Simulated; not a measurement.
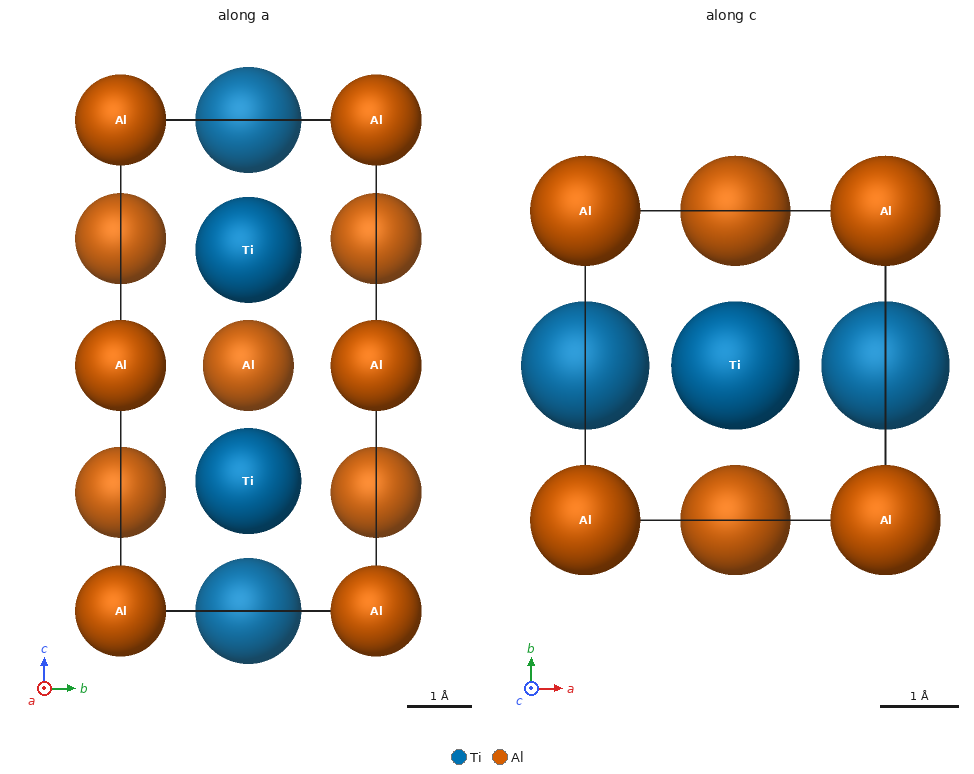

The figure gives a spheres-only picture of the atoms, viewed along the a axis and along the c axis. One conventional unit cell is framed, with atoms on its boundary repeated.

Ti3Al5, space group Pmmm (No. 47), a = 3.89 Å, b = 4.00 Å, c = 7.69 Å, α = 90.00°, β = 90.00°, γ = 90.00°.

Computed with an electronic-structure code, DFT PBEsol, scalar-relativistic, plane waves, PAW. Settings: E_cut = 420 eV, 10×10×6 k-mesh, Gaussian smearing of 0.15 eV, no spin polarisation.

> Classify it as metallic or gapped, with the value.

No gap: in this calculation bands cross the Fermi level.

> Give the pressure and its sign.

The computed pressure is 6.0 GPa (compressed: it would expand). The stress isn't hydrostatic: its largest component is 10.2 GPa in size.

The cell started as a structure listed in the Materials Project. The cell was then strained or its atoms displaced on purpose. A calculation with the program used it as input.

At this level of theory the run's own cell isn't at rest (compressed, at 6 GPa), so its distances can differ from those at equilibrium, the more so the softer the solid.

The PBEsol single point behind this (8 atoms in its input) took 17 s of wall time on 2 threads of Arm Neoverse V2, with a peak memory of 0.67 GiB. The command was `dft run input.yaml --threads 2 --pin off --max-ram 5120MiB --backend cpu --events-out ev --progress --plain --runs-dir out`. The host was shared, and the program was a development build.
